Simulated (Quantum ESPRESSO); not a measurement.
**Run report: MnIr, geometry relaxation (part 2 of 2)**

The same run, continued: MnIr (2 atoms in the cell); Kohn-Sham DFT of a periodic cell, PBEsol, GBRV 1.5 PBEsol, spin-polarised (Quantum ESPRESSO 7.5); cutoff 612.26 eV, 5×5×5 k-mesh, fermi-dirac of 0.05 eV, collinear spins. The structure derives from a Materials Project entry.

Geometry of the input (Å; fractional positions):
```
1.3399  0.7912  4.2399
-1.3093  0.7383  4.2399
-0.0306  -1.5295  4.2399
Ir 0.0000  0.0000  0.0000
Mn 0.5000  0.5000  0.5000
```

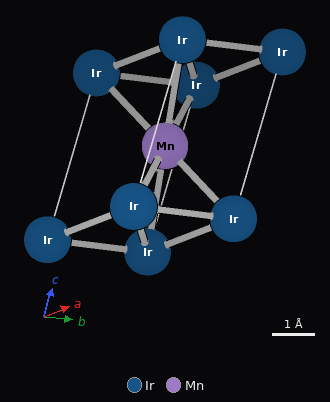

Fig. 1: The starting structure (ball-and-stick view of the reduced cell, seen at an oblique angle). An atom can appear more than once, as a periodic image.

## Log, continued
```
     iteration #  5     ecut=    45.00 Ry     beta= 0.30
     Davidson diagonalization with overlap
     ethr =  8.49E-05,  avg # of iterations =  6.1

     negative rho (up, down):  1.557E-01 1.533E-01

     total energy              =    -392.73394267 Ry
     estimated scf accuracy    <       0.00681080 Ry

     total magnetization       =     2.35 Bohr mag/cell
     absolute magnetization    =     2.48 Bohr mag/cell

     iteration #  6     ecut=    45.00 Ry     beta= 0.30
     Davidson diagonalization with overlap
     ethr =  2.27E-05,  avg # of iterations =  2.0

     negative rho (up, down):  1.541E-01 1.537E-01

     total energy              =    -392.73723742 Ry
     estimated scf accuracy    <       0.00520314 Ry

     total magnetization       =     2.03 Bohr mag/cell
     absolute magnetization    =     2.22 Bohr mag/cell

     iteration #  7     ecut=    45.00 Ry     beta= 0.30
     Davidson diagonalization with overlap
     ethr =  1.73E-05,  avg # of iterations =  1.5

     negative rho (up, down):  1.539E-01 1.540E-01

     total energy              =    -392.74007221 Ry
     estimated scf accuracy    <       0.00301471 Ry

     total magnetization       =     1.73 Bohr mag/cell
     absolute magnetization    =     1.94 Bohr mag/cell

     iteration #  8     ecut=    45.00 Ry     beta= 0.30
     Davidson diagonalization with overlap
     ethr =  1.00E-05,  avg # of iterations =  1.0

     negative rho (up, down):  1.539E-01 1.540E-01

     total energy              =    -392.74045020 Ry
     estimated scf accuracy    <       0.00276632 Ry

     total magnetization       =     1.64 Bohr mag/cell
     absolute magnetization    =     1.85 Bohr mag/cell

     iteration #  9     ecut=    45.00 Ry     beta= 0.30
     Davidson diagonalization with overlap
     ethr =  9.22E-06,  avg # of iterations =  1.0

     negative rho (up, down):  1.537E-01 1.546E-01

     total energy              =    -392.73706560 Ry
     estimated scf accuracy    <       0.00273523 Ry

     total magnetization       =     1.62 Bohr mag/cell
     absolute magnetization    =     1.83 Bohr mag/cell

     iteration # 10     ecut=    45.00 Ry     beta= 0.30
     Davidson diagonalization with overlap
     ethr =  9.12E-06,  avg # of iterations =  1.9

     negative rho (up, down):  1.545E-01 1.547E-01

     total energy              =    -392.74484972 Ry
     estimated scf accuracy    <       0.00218002 Ry

     total magnetization       =     1.21 Bohr mag/cell
     absolute magnetization    =     1.31 Bohr mag/cell

     iteration # 11     ecut=    45.00 Ry     beta= 0.30
     Davidson diagonalization with overlap
     ethr =  7.27E-06,  avg # of iterations =  1.4

     negative rho (up, down):  1.547E-01 1.546E-01

     total energy              =    -392.74511935 Ry
     estimated scf accuracy    <       0.00021100 Ry

     total magnetization       =     1.28 Bohr mag/cell
     absolute magnetization    =     1.38 Bohr mag/cell

     iteration # 12     ecut=    45.00 Ry     beta= 0.30
     Davidson diagonalization with overlap
     ethr =  7.03E-07,  avg # of iterations =  2.1

     negative rho (up, down):  1.549E-01 1.543E-01

     total energy              =    -392.74550277 Ry
     estimated scf accuracy    <       0.00015380 Ry

     total magnetization       =     1.20 Bohr mag/cell
     absolute magnetization    =     1.28 Bohr mag/cell

     iteration # 13     ecut=    45.00 Ry     beta= 0.30
     Davidson diagonalization with overlap
     ethr =  5.13E-07,  avg # of iterations =  1.0

     negative rho (up, down):  1.551E-01 1.542E-01

     total energy              =    -392.74544683 Ry
     estimated scf accuracy    <       0.00004079 Ry

     total magnetization       =     1.21 Bohr mag/cell
     absolute magnetization    =     1.28 Bohr mag/cell

     iteration # 14     ecut=    45.00 Ry     beta= 0.30
     Davidson diagonalization with overlap
     ethr =  1.36E-07,  avg # of iterations =  1.6

     negative rho (up, down):  1.551E-01 1.542E-01

     total energy              =    -392.74553328 Ry
     estimated scf accuracy    <       0.00002875 Ry

     total magnetization       =     1.25 Bohr mag/cell
     absolute magnetization    =     1.33 Bohr mag/cell

     iteration # 15     ecut=    45.00 Ry     beta= 0.30
     Davidson diagonalization with overlap
     ethr =  9.58E-08,  avg # of iterations =  1.5

     negative rho (up, down):  1.551E-01 1.541E-01

     total energy              =    -392.74554812 Ry
     estimated scf accuracy    <       0.00000144 Ry

     total magnetization       =     1.23 Bohr mag/cell
     absolute magnetization    =     1.31 Bohr mag/cell

     iteration # 16     ecut=    45.00 Ry     beta= 0.30
     Davidson diagonalization with overlap
     ethr =  4.80E-09,  avg # of iterations =  2.4

     negative rho (up, down):  1.552E-01 1.541E-01

     total energy              =    -392.74554960 Ry
     estimated scf accuracy    <       0.00000279 Ry

     total magnetization       =     1.22 Bohr mag/cell
     absolute magnetization    =     1.30 Bohr mag/cell

     iteration # 17     ecut=    45.00 Ry     beta= 0.30
     Davidson diagonalization with overlap
     ethr =  4.80E-09,  avg # of iterations =  2.0

     negative rho (up, down):  1.552E-01 1.541E-01

     total energy              =    -392.74555373 Ry
     estimated scf accuracy    <       0.00000046 Ry

     total magnetization       =     1.23 Bohr mag/cell
     absolute magnetization    =     1.31 Bohr mag/cell

     iteration # 18     ecut=    45.00 Ry     beta= 0.30
     Davidson diagonalization with overlap
     ethr =  1.55E-09,  avg # of iterations =  1.5

     negative rho (up, down):  1.552E-01 1.541E-01

     total energy              =    -392.74555417 Ry
     estimated scf accuracy    <       0.00000001 Ry

     total magnetization       =     1.23 Bohr mag/cell
     absolute magnetization    =     1.31 Bohr mag/cell

     iteration # 19     ecut=    45.00 Ry     beta= 0.30
     Davidson diagonalization with overlap
     ethr =  4.82E-11,  avg # of iterations =  1.8

     negative rho (up, down):  1.552E-01 1.541E-01

     total energy              =    -392.74555418 Ry
     estimated scf accuracy    <          8.9E-10 Ry

     total magnetization       =     1.23 Bohr mag/cell
     absolute magnetization    =     1.31 Bohr mag/cell

     iteration # 20     ecut=    45.00 Ry     beta= 0.30
     Davidson diagonalization with overlap
     ethr =  2.96E-12,  avg # of iterations =  1.7

     negative rho (up, down):  1.552E-01 1.541E-01

     Magnetic moment per site  (integrated on atomic sphere of radius R)
     atom   1 (R=0.253)  charge= 12.4473  magn=  0.0109
     atom   2 (R=0.253)  charge= 13.5985  magn=  1.1914

     End of self-consistent calculation

     Number of k-points >= 100: set verbosity='high' to print the bands.

     the Fermi energy is    21.9860 ev

!    total energy              =    -392.74555418 Ry
     estimated scf accuracy    <          3.1E-10 Ry
     smearing contrib. (-TS)   =      -0.00088121 Ry
     internal energy E=F+TS    =    -392.74467297 Ry

     The total energy is F=E-TS. E is the sum of the following terms:
     one-electron contribution =     -91.82640504 Ry
     hartree contribution      =      68.89718512 Ry
     xc contribution           =     -76.44823835 Ry
     ewald contribution        =    -293.36721470 Ry

     total magnetization       =     1.23 Bohr mag/cell
     absolute magnetization    =     1.31 Bohr mag/cell

     convergence has been achieved in  20 iterations

     negative rho (up, down):  1.552E-01 1.541E-01

     Forces acting on atoms (cartesian axes, Ry/au):

     atom    1 type  1   force =     0.00000000    0.00000000    0.00000000
     atom    2 type  2   force =     0.00000000    0.00000000    0.00000000

     Total force =     0.000000     Total SCF correction =     0.000000

     Computing stress (Cartesian axis) and pressure

     negative rho (up, down):  1.552E-01 1.541E-01
          total   stress  (Ry/bohr**3)                   (kbar)     P=      -83.44
  -0.00077792  -0.00060952   0.00012324         -114.44      -89.66       18.13
  -0.00060952  -0.00074929  -0.00000089          -89.66     -110.22       -0.13
   0.00012324  -0.00000089  -0.00017446           18.13       -0.13      -25.66

     BFGS Geometry Optimization
     Energy error            =      0.0E+00 Ry
     Gradient error          =      0.0E+00 Ry/Bohr

     bfgs converged in   1 scf cycles and   0 bfgs steps
     (criteria: energy <  1.0E-05 Ry, force <  4.0E-04 Ry/Bohr)

     End of BFGS Geometry Optimization

     Final energy             =    -392.7455541814 Ry
Begin final coordinates

ATOMIC_POSITIONS (crystal)
Ir               0.0000000000        0.0000000000        0.0000000000
Mn               0.5000000000        0.5000000000        0.5000000000
End final coordinates

=------------------------------------------------------------------------------=
   JOB DONE.
=------------------------------------------------------------------------------=
```

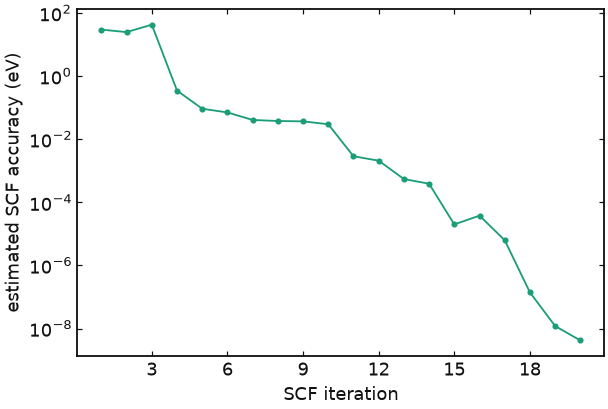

Fig. 2: Convergence of the self-consistent field: estimated SCF accuracy against the iteration. The field takes 20 iterations in all.

## Summary

```csv
quantity,value
outcome,converged
space group (tolerance 0.01 Å),P-1 (2)
electrons treated,30
free energy,−5343.5755 eV
Fermi energy,21.986 eV
gap on the k-point mesh,none (metallic)
net moment of the cell,1.23 μB
integrated absolute moment,1.31 μB
pressure,−8.34 GPa
final volume,25.76 Å³
largest force (length of the vector),under 0.001 eV/Å
wall time,82 s (CPU time 2.7 min)
peak memory,0.32 GiB
```

Notes on the run: negative rho. Points of doubt noted for this run: coarse mesh. Spin–orbit coupling is left out, which matters for Ir. The k-point mesh may be coarse for a cell of this size, so the results may not be converged.

Hardware used: 2 MPI ranks of Arm Neoverse V2. The host was shared with other jobs.
